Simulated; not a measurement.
# TaS2 (R3m): notebook

Runs on TaS2. Level: PBEsol. Tasks: single point, equation of state.

Program: an electronic-structure code. These are calculated values, not measurements. Logs are shortened: lines on timing, memory, paths and dates and some standing lists are left out, and cuts for length are marked.

## (1) Starting point

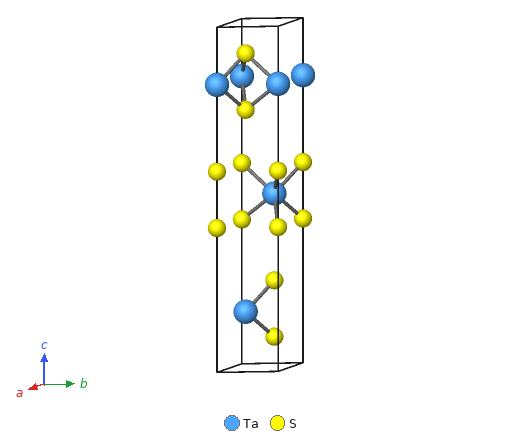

The structure, seen slightly off an axis (tantalum blue, sulfur yellow).

Measurements of this composition are mostly on another form, of space group No. 194.

## (2) Single point, PBEsol, 19.13 Å³/atom (volume scaled by 0.94)

input.yaml reads:

```yaml
crystal:
  lattice:
    - [1.6347460483, 0.9438210711, 6.1992260361]
    - [-1.6347460483, 0.9438210711, 6.1992260361]
    - [0.0, -1.8876421421, 6.1992260361]
  atoms:
    - { symbol: Ta, position: [0.16674899, 0.16674899, 0.16674899] }
    - { symbol: S, position: [0.41844593, 0.41844593, 0.41844593] }
    - { symbol: S, position: [0.58180508, 0.58180508, 0.58180508] }
kpoints:
  mp_grid: { grid: [9, 9, 9] }
scf:
  occupations: { method: fermi_dirac, width: 0.05 }
hamiltonian:
  xc: pbesol
  pseudopotentials: { kind: all_electron, lapw: { basis_error: 0.002 } }
output:
  forces: true
  stress: true
  eigenvalues: true
```

Potentials or basis: all-electron LAPW, scalar-relativistic.

Started as:

```bash
$ dft run input.yaml --threads 2 --pin off --max-ram 6144MiB --backend cpu --events-out ev --progress --plain --runs-dir out
```

Standard output:

```text
Warning: RAYON_NUM_THREADS=2 ignored (pool sized by the plan → 2); use --threads N
LAPW: plane waves up to 8.253 Å⁻¹, error target 2.0e-3 eV per atom; small_component_spin mean_spin; S in spheres of 1.031 Å, 14 of its electrons in bands, Dirac shells []; Ta in spheres of 1.392 Å, 37 of its electrons in bands, Dirac shells [] (how accurate: hamiltonian.pseudopotentials.lapw.basis_error, Limitations)
Engine: dft, x86_64-unknown-linux-gnu
Pseudopotentials: kind: all_electron
Pseudopotential: Ta, LAPW, valence charge 37, lapw/all_electron/scalar/gaussian/Ta, Koelling and Harmon's equation, gaussian nucleus
Pseudopotential: S, LAPW, valence charge 14, lapw/all_electron/scalar/gaussian/S, Koelling and Harmon's equation, gaussian nucleus
Functional definition: PBEsol
  exchange = pbesol_x
  correlation = pbesol_c
Crystal: 3 atoms, lattice volume = 57.389 Å³
Basis set: ecut = 259.5211591298976 eV, 563 PW (Γ), FFT grids on a1−a3, a2−a3, a3, exchange–correlation at level 2
Bands: 39, of which v1, the nominal top of the filled ones, is band 33 counted from 1 (32 counted from 0)
Symmetry: 6 space group operations
Space group: R3m (ITA 160), of the structure as read, at distance tolerance 3.9e-5 Å
k-points: 85 of 729 (time reversal used)
Non-local potential: Ta, projectors of the file, none
Non-local potential: S, projectors of the file, none
Initial density: superposition of atomic densities (chi_scale 0.1, normalization cell, long waves kept (reshape's long-wave potential 0.28 eV rms))
Initial wavefunctions: plane waves of lowest kinetic energy (no species holds an atomic orbital)
Functional: x = pbesol(κ = 0.804, μ = 0.12345679012345678), c = pbesol(β = 0.046)
iter 1 solved again at ethr=1.93e-3 eV; its pass at ethr=1.00e-1 eV (dr2=1.25e0 eV) is discarded
SCF iter   1: F=—  HF=-446138.265849 eV  |F-HF|=—  |Δ(HF+E_count)|=         —  Δρ=4.16e-2  dr2=1.25e0  ethr=1.93e-3  ⟨swp⟩=2.0  Hψ=22163  notcnv=0
preconditioner: auto → LDOS  [metal: Δε(μ)=0.026 eV  Ē_g=16.417 eV  σ=0.050 eV  W_gap=0.13  n_scr=22 (ndim 8)  ℏωp=27.3 eV  f_vac=0.145  D(μ)=2.43/eV (n_scr^D=22)  β→1.0]
SCF iter   2: F=—  HF=-446137.922889 eV  |F-HF|=—  |Δ(HF+E_count)|=   3.43e-1  Δρ=2.20e-2  dr2=3.93e-1  ethr=1.93e-3  ⟨swp⟩=3.0  Hψ=11205  notcnv=0
iter 3 solved again at ethr=4.62e-5 eV; its pass at ethr=6.04e-4 eV (dr2=3.00e-2 eV) is discarded
SCF iter   3: F=—  HF=-446137.774656 eV  |F-HF|=—  |Δ(HF+E_count)|=   1.48e-1  Δρ=6.10e-3  dr2=3.01e-2  ethr=4.62e-5  ⟨swp⟩=2.0  Hψ=17680  notcnv=0
SCF iter   4: F=—  HF=-446137.728947 eV  |F-HF|=—  |Δ(HF+E_count)|=   4.57e-2  Δρ=3.20e-3  dr2=7.17e-3  ethr=4.62e-5  ⟨swp⟩=2.0  Hψ=9477  notcnv=0
SCF iter   5: F=—  HF=-446137.722626 eV  |F-HF|=—  |Δ(HF+E_count)|=         —  Δρ=1.05e-3  dr2=8.32e-4  ethr=1.10e-5  ⟨swp⟩=2.1  Hψ=9430  notcnv=0
the basis was enlarged: its passes take 4.9 MiB over the memory plan, 2 of 2 planned eigensolver slots
SCF iter   6: F=—  HF=-446137.722350 eV  |F-HF|=—  |Δ(HF+E_count)|=   2.76e-4  Δρ=2.50e-4  dr2=5.21e-5  ethr=1.28e-6  ⟨swp⟩=2.0  Hψ=9416  notcnv=0
SCF iter   7: F=—  HF=-446137.722337 eV  |F-HF|=—  |Δ(HF+E_count)|=   1.29e-5  Δρ=5.37e-5  dr2=1.53e-6  ethr=8.02e-8  ⟨swp⟩=2.0  Hψ=9416  notcnv=0
SCF iter   8: F=—  HF=-446137.722337 eV  |F-HF|=—  |Δ(HF+E_count)|=   8.33e-8  Δρ=1.29e-5  dr2=1.18e-7  ethr=2.36e-9  ⟨swp⟩=2.7  Hψ=9493  notcnv=0
SCF iter   9: F=-446137.722337 eV  HF=-446137.722337 eV  |F-HF|=5.53e-9  |Δ(HF+E_count)|=   8.39e-8  Δρ=4.91e-6  dr2=8.42e-9  ethr=1.81e-10  ⟨swp⟩=2.1  Hψ=9426  notcnv=0
SCF 1 converged in 9 iterations: F = -446137.722337 eV  dr2 = 8.42e-9
SCF converged after 9 iterations
Free energy (F): -446137.722337 eV
Harris-Foulkes:  -446137.722337 eV  (|F-HF|=5.53e-9)
Internal energy: -446137.704829 eV  (E = F + TS)
E sigma→0 (E₀):  -446137.713583 eV
Entropy (-TS):   -0.017508 eV (-5.836 meV/atom)
Fermi energy:    12.085676 eV
--- Per-component energies (eV) ---
  E_band       = -4693.487156
  E_kinetic    = 495543.216568
  E_xc         = -9859.243705
  E_electrostatic = -931821.677691  (all electrons and nuclei)
  E_smearing   = -0.017508  (= −TS)
  E_closure    = 0.000000  (closes the sum)
  E_atoms      = -446115.236460  (free atoms, spherical and without spin; not in F)
  Σ components = -446137.722337   (vs F -446137.722337, Δ=0.00e0)
  Basis errors (estimates in eV, not in F): energy 9.3e-4 per atom: plane waves 8.5e-4 (4.9e-4 summed), levels above the bands 8.6e-75, relativity 5.1e-8, radial functions 8.1e-5, core shells 2.9e-6; eigenvalues (radial functions only) 2.3e-6; not estimated: angular momenta, meshes, grids; target (lapw.basis_error) 2.0e-3; muffin-tin radii S 1.031 Å, Ta 1.392 Å
--- Forces (eV/Å), atoms counted from 1 ---
  atom   1  Ta     0.00000000    -0.00000000    -0.01264826
  atom   2  S      0.00000000    -0.00000000    -0.91802053
  atom   3  S     -0.00000000     0.00000000     0.93065916
  max |Σ_I F_I| component: 9.63e-6 eV/Å
--- Stress (GPa, compression-positive) ---
        4.880100      -0.000000      -0.000000
       -0.000000       4.880100       0.000000
       -0.000000       0.000000       7.450374
  P = ⅓ Tr σ = 5.7369 GPa (57.369 kbar)
--- Band table (eV; the first three rows and the last of 85) ---
  k-point 0: bands = ["-204.2849", "-204.2849", "-204.2709", "-204.2636", "-204.2636", "-192.4902", "-192.4862", "-137.5527", "-137.5527", "-137.5485", "-137.5485", "-137.5179", "-137.5143", "-55.5419", "-22.1477", "-21.9745", "-21.9745", "-7.3882", "-7.3499", "-7.3499", "-7.3497", "-7.3478", "-7.3345", "-7.3345", "-2.3153", "-0.2528", "5.8069", "9.5188", "9.5188", "10.7587", "10.7587", "11.7329", "12.8215", "15.5243", "15.5243", "15.8602", "15.8602", "17.0089", "20.2657"]
  k-point 1: bands = ["-204.2849", "-204.2849", "-204.2709", "-204.2636", "-204.2636", "-192.4902", "-192.4862", "-137.5527", "-137.5527", "-137.5485", "-137.5485", "-137.5179", "-137.5143", "-55.5397", "-22.1387", "-22.0211", "-21.9850", "-7.3852", "-7.3519", "-7.3506", "-7.3486", "-7.3470", "-7.3360", "-7.3348", "-2.1216", "-0.2165", "6.0386", "9.0068", "9.6972", "10.1744", "10.4633", "11.7935", "12.7799", "15.3746", "15.5770", "15.7284", "15.9316", "17.9040", "20.9939"]
  k-point 2: bands = ["-204.2849", "-204.2849", "-204.2709", "-204.2636", "-204.2636", "-192.4902", "-192.4862", "-137.5527", "-137.5527", "-137.5485", "-137.5485", "-137.5179", "-137.5142", "-55.5341", "-22.1373", "-22.1158", "-22.0115", "-7.3775", "-7.3576", "-7.3543", "-7.3453", "-7.3427", "-7.3396", "-7.3354", "-1.5986", "-0.1179", "6.5872", "8.0479", "9.1750", "9.8663", "10.1507", "11.4936", "12.2918", "15.0602", "15.5732", "16.0717", "16.7096", "19.4161", "21.0207"]
  k-point 84: bands = ["-204.2849", "-204.2849", "-204.2709", "-204.2636", "-204.2636", "-192.4902", "-192.4862", "-137.5527", "-137.5527", "-137.5485", "-137.5484", "-137.5179", "-137.5142", "-55.5397", "-22.1388", "-22.0211", "-21.9850", "-7.3851", "-7.3519", "-7.3506", "-7.3486", "-7.3470", "-7.3359", "-7.3348", "-1.9535", "-0.5379", "6.9542", "8.9815", "9.3376", "9.6745", "10.5032", "10.8450", "13.3631", "15.5037", "15.6009", "15.8331", "16.0139", "18.1120", "21.3716"]
```

Wall time 47 s (2 threads of Intel Xeon Platinum 8375C at 2.90GHz (Ice Lake), shared host); peak memory 0.55 GiB.

What came out:

| Item | Value |
| --- | --- |
| Free energy | -446137.7223 eV |
| Pressure | 5.7 GPa |
| Largest force | 0.931 eV/Å |
| Band gap on the k mesh | none (metal or under the smearing width) |

Caveat: an odd number of electrons without spin polarisation forces a metal; a magnetic or distorted state may lie lower.

## (3) Single point, PBEsol, 19.54 Å³/atom (volume scaled by 0.96)

Edit input.yaml of step 2 so:

```diff
@@ -2,5 +2,5 @@
   lattice:
-    - [1.6347460483, 0.9438210711, 6.1992260361]
-    - [-1.6347460483, 0.9438210711, 6.1992260361]
-    - [0.0, -1.8876421421, 6.1992260361]
+    - [1.6462587237, 0.9504679173, 6.2428839959]
+    - [-1.6462587237, 0.9504679173, 6.2428839959]
+    - [0.0, -1.9009358346, 6.2428839959]
   atoms:
```

Potentials or basis: all-electron LAPW, scalar-relativistic.

Started as:

```bash
$ dft run input.yaml --threads 2 --pin off --max-ram 6144MiB --backend cpu --events-out ev --progress --plain --runs-dir out
```

Run time: 50 s. Hardware: 2 threads of Intel Xeon Platinum 8375C at 2.90GHz (Ice Lake), shared host; peak memory 0.54 GiB.

It converged, with:

```
Free energy            : -446137.7539 eV
Pressure               : 2.6 GPa
Largest force          : 0.566 eV/Å
Band gap on the k mesh : none (metal or under the smearing width)
```

Caveat: an odd number of electrons without spin polarisation forces a metal; a magnetic or distorted state may lie lower.

## (4) Single point, PBEsol, 19.94 Å³/atom (volume scaled by 0.98)

Edit input.yaml of step 3 so:

```diff
@@ -2,5 +2,5 @@
   lattice:
-    - [1.6462587237, 0.9504679173, 6.2428839959]
-    - [-1.6462587237, 0.9504679173, 6.2428839959]
-    - [0.0, -1.9009358346, 6.2428839959]
+    - [1.657612591, 0.9570230756, 6.2859397289]
+    - [-1.657612591, 0.9570230756, 6.2859397289]
+    - [0.0, -1.9140461512, 6.2859397289]
   atoms:
```

Started as:

```bash
$ dft run input.yaml --threads 2 --pin off --max-ram 6144MiB --backend cpu --events-out ev --progress --plain --runs-dir out
```

It took 43 s on 2 threads of Intel Xeon Platinum 8375C at 2.90GHz (Ice Lake), shared host; peak memory 0.54 GiB.

Results (log left out):

```
Free energy            : -446137.7630 eV
Pressure               : -0.2 GPa
Largest force          : 0.229 eV/Å
Band gap on the k mesh : none (metal or under the smearing width)
```

Caveat: an odd number of electrons without spin polarisation forces a metal; a magnetic or distorted state may lie lower.

## (5) Single point, PBEsol, 20.35 Å³/atom

Edit input.yaml of step 4 so:

```diff
@@ -2,5 +2,5 @@
   lattice:
-    - [1.657612591, 0.9570230756, 6.2859397289]
-    - [-1.657612591, 0.9570230756, 6.2859397289]
-    - [0.0, -1.9140461512, 6.2859397289]
+    - [1.6688130158, 0.9634896439, 6.328413583]
+    - [-1.6688130158, 0.9634896439, 6.328413583]
+    - [0.0, -1.9269792878, 6.328413583]
   atoms:
```

Started as:

```bash
$ dft run input.yaml --threads 2 --pin off --max-ram 6144MiB --backend cpu --events-out ev --progress --plain --runs-dir out
```

Wall time 45 s (2 threads of Intel Xeon Platinum 8375C at 2.90GHz (Ice Lake), shared host); peak memory 0.54 GiB.

Results (log left out):

- Free energy: -446137.7518 eV
- Pressure: -2.7 GPa
- Largest force: 0.089 eV/Å
- Band gap on the k mesh: none (metal or under the smearing width)

Caveat: an odd number of electrons without spin polarisation forces a metal; a magnetic or distorted state may lie lower.

## (6) Single point, PBEsol, 20.76 Å³/atom (volume scaled by 1.02)

Edit input.yaml of step 5 so:

```diff
@@ -2,5 +2,5 @@
   lattice:
-    - [1.6688130158, 0.9634896439, 6.328413583]
-    - [-1.6688130158, 0.9634896439, 6.328413583]
-    - [0.0, -1.9269792878, 6.328413583]
+    - [1.6798650797, 0.969870556, 6.3703248281]
+    - [-1.6798650797, 0.969870556, 6.3703248281]
+    - [0.0, -1.939741112, 6.3703248281]
   atoms:
```

Potentials or basis: all-electron LAPW, scalar-relativistic.

Started as:

```bash
$ dft run input.yaml --threads 2 --pin off --max-ram 6144MiB --backend cpu --events-out ev --progress --plain --runs-dir out
```

Wall time 47 s (2 threads of Intel Xeon Platinum 8375C at 2.90GHz (Ice Lake), shared host); peak memory 0.54 GiB.

It converged, with:

| Property | Result |
| --- | --- |
| Free energy | -446137.7223 eV |
| Pressure | -5.0 GPa |
| Largest force | 0.378 eV/Å |
| Band gap on the k mesh | none (metal or under the smearing width) |

Caveat: an odd number of electrons without spin polarisation forces a metal; a magnetic or distorted state may lie lower.

## (7) Single point, PBEsol, 21.16 Å³/atom (volume scaled by 1.04)

Edit input.yaml of step 6 so:

```diff
@@ -2,5 +2,5 @@
   lattice:
-    - [1.6798650797, 0.969870556, 6.3703248281]
-    - [-1.6798650797, 0.969870556, 6.3703248281]
-    - [0.0, -1.939741112, 6.3703248281]
+    - [1.6907736002, 0.9761685932, 6.4116917329]
+    - [-1.6907736002, 0.9761685932, 6.4116917329]
+    - [0.0, -1.9523371864, 6.4116917329]
   atoms:
```

Started as:

```bash
$ dft run input.yaml --threads 2 --pin off --max-ram 6144MiB --backend cpu --events-out ev --progress --plain --runs-dir out
```

Run time: 47 s. Hardware: 2 threads of Intel Xeon Platinum 8375C at 2.90GHz (Ice Lake), shared host; peak memory 0.54 GiB.

It converged, with:

```
Free energy            : -446137.6765 eV
Pressure               : -7.0 GPa
Largest force          : 0.645 eV/Å
Band gap on the k mesh : none (metal or under the smearing width)
```

Caveat: an odd number of electrons without spin polarisation forces a metal; a magnetic or distorted state may lie lower.

## (8) Single point, PBEsol, 21.57 Å³/atom (volume scaled by 1.06)

Edit input.yaml of step 7 so:

```diff
@@ -2,5 +2,5 @@
   lattice:
-    - [1.6907736002, 0.9761685932, 6.4116917329]
-    - [-1.6907736002, 0.9761685932, 6.4116917329]
-    - [0.0, -1.9523371864, 6.4116917329]
+    - [1.7015431491, 0.9823863952, 6.4525316348]
+    - [-1.7015431491, 0.9823863952, 6.4525316348]
+    - [0.0, -1.9647727904, 6.4525316348]
   atoms:
```

Started as:

```bash
$ dft run input.yaml --threads 2 --pin off --max-ram 6144MiB --backend cpu --events-out ev --progress --plain --runs-dir out
```

Run time: 44 s. Hardware: 2 threads of Intel Xeon Platinum 8375C at 2.90GHz (Ice Lake), shared host; peak memory 0.53 GiB.

The run converged. Its results:

* Free energy: -446137.6160 eV
* Pressure: -8.8 GPa
* Largest force: 0.894 eV/Å
* Band gap on the k mesh: none (metal or under the smearing width)

Caveat: an odd number of electrons without spin polarisation forces a metal; a magnetic or distorted state may lie lower.

## (9) Equation of state, PBEsol

Potentials or basis: all-electron LAPW, scalar-relativistic.

This step only gathers the single runs of the series.

What came out:

| Quantity | Value |
| --- | --- |
| Equilibrium volume | 19.91 Å³/atom |
| Bulk modulus at fixed shape and positions | 131 GPa |
| Pressure derivative of the bulk modulus | 4.2 |

Energy against volume, from the lowest point:
| volume (Å³/atom) | energy (meV/atom) |
| --- | --- |
| 19.130 | 13.55 |
| 19.537 | 3.02 |
| 19.944 | 0.00 |
| 20.351 | 3.74 |
| 20.758 | 13.55 |
| 21.165 | 28.82 |
| 21.572 | 49.00 |

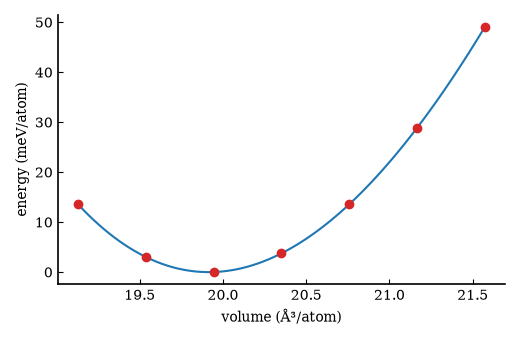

Energy against volume with the fitted curve.

Caveat: the cell was scaled at fixed shape and fractional positions, which overstates the stiffness of a crystal with free parameters, most of all of layers and chains.
